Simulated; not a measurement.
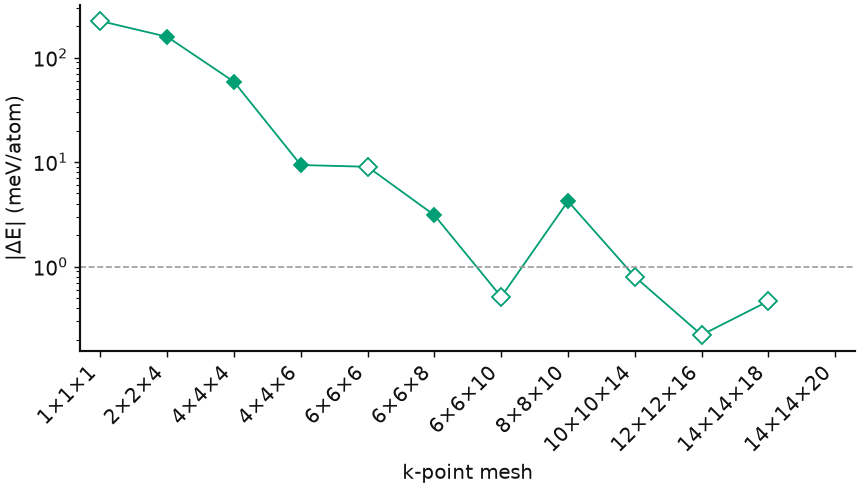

Scan of the k-point mesh.
The run: Al$_{2}$Cu (P4/mmm, 3 atoms in the cell), by DFT PBEsol, scalar-relativistic, plane waves, PAW; cutoff 420 eV, Gaussian smearing of 0.1 eV.
ΔE is the free energy less its value at the densest setting, 14×14×20.
Dashed lines or grey bands mark the tolerance: 1 meV/atom.
On logarithmic panels, open markers lie below the reference value and filled ones above.

### What is enough for the free energy to 1 meV/atom?

The free energy is within 1 meV/atom of the densest setting's value from 10×10×14 on. The agreement at 6×6×10 is by chance. It is off by 220 meV/atom at 1×1×1, 9 meV/atom at 6×6×6 and 4.2 meV/atom at 8×8×10. The system is metallic at this level.

Run times: 12 timed runs behind this (PBEsol single point) needed 0.4 to 12 s of wall time each (median 1.9 s), on one thread of Intel Xeon 6975P-C (Granite Rapids) or Intel Xeon Platinum 8259CL (Skylake/Cascade Lake). Shared hosts; development build.
